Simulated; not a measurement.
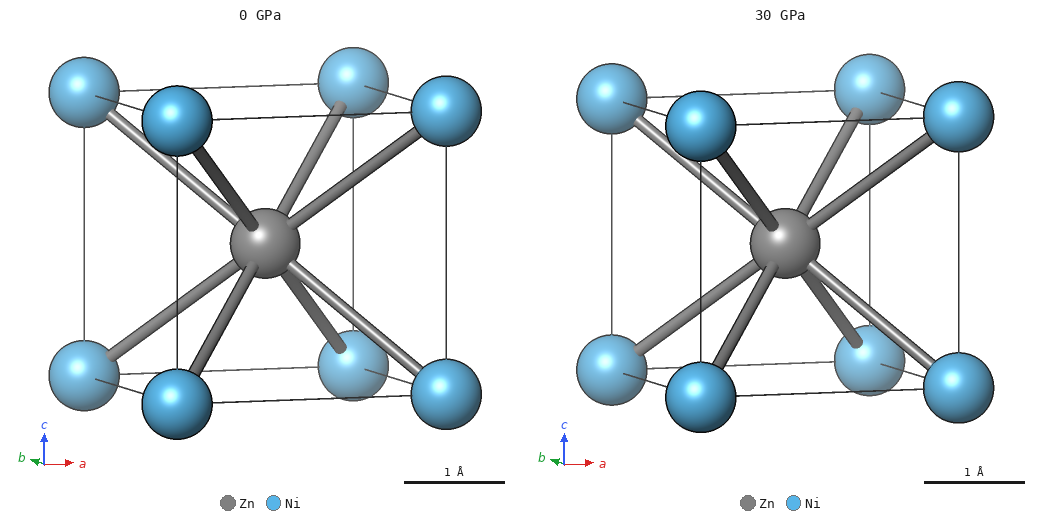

ZnNi, caesium chloride (CsCl, B2) type, space group Pm-3m (No. 221), relaxed (cell and atoms) under a series of hydrostatic pressures; the conventional cell is drawn at the lowest and the highest, to one scale (sticks follow a distance rule). The start was a structure as deposited in the Crystallography Open Database.

Alike in all runs: unnamed code; functional r2SCAN; potentials built-in PAW; cutoff 500 eV; k mesh 9 × 9 × 9 on the run's cell of 2 atoms; occupations fermi-dirac, width 0.05 eV; collinear spin, ferromagnetic start; no spin-orbit coupling.

| pressure (GPa) | volume (Å³/atom) | a (Å) | moment (μB/atom) |
| --- | --- | --- | --- |
| 0.0 | 11.581 | 2.851 | 0.10 |
| 2.0 | 11.448 | 2.840 | 0.10 |
| 5.0 | 11.264 | 2.824 | 0.10 |
| 10.0 | 10.990 | 2.801 | 0.09 |
| 20.0 | ? | ? | ? |
| 30.0 | 10.166 | 2.729 | 0.09 |

### What equation of state do the given rows imply, and what volume does it predict for the missing row?

The fit gives V0 = 11.58 Å³/atom, B0 = 169 GPa and B0′ = 4.8, which puts the volume at 20.0 GPa at 10.54 Å³/atom. The run gave volume 10.535 Å³/atom; a 2.762 Å; moment 0.09 μB/atom.

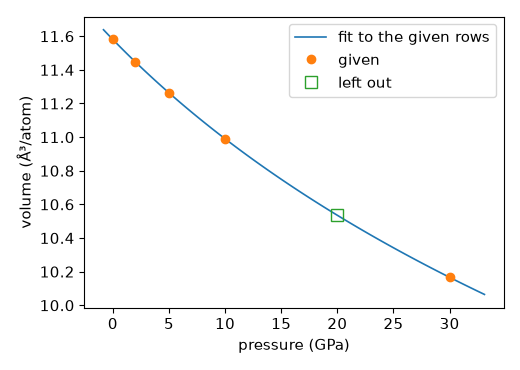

Volume against pressure, with the fit. The structure was kept in its own symmetry, so a change to another phase within this range wouldn't be seen.

Caveat: the magnetic or orbital state may not be the lowest; the plane-wave basis is chosen anew once the cell has moved, so the energies of steps on either side of that aren't comparable; the PAW data sets were made with another functional, which shifts forces and pressure a little.

Cost: 6 timed runs behind this (r2SCAN cell relaxation; inputs of 2 atoms) needed 30 to 32 s of wall time each (median 31 s), on 2 threads of Arm Neoverse V2. Launch command: `dft run input.yaml --threads 2 --pin off --max-ram 5632MiB --backend cpu --events-out ev --progress --plain --runs-dir out`. The hosts were shared, and the program was a development build.
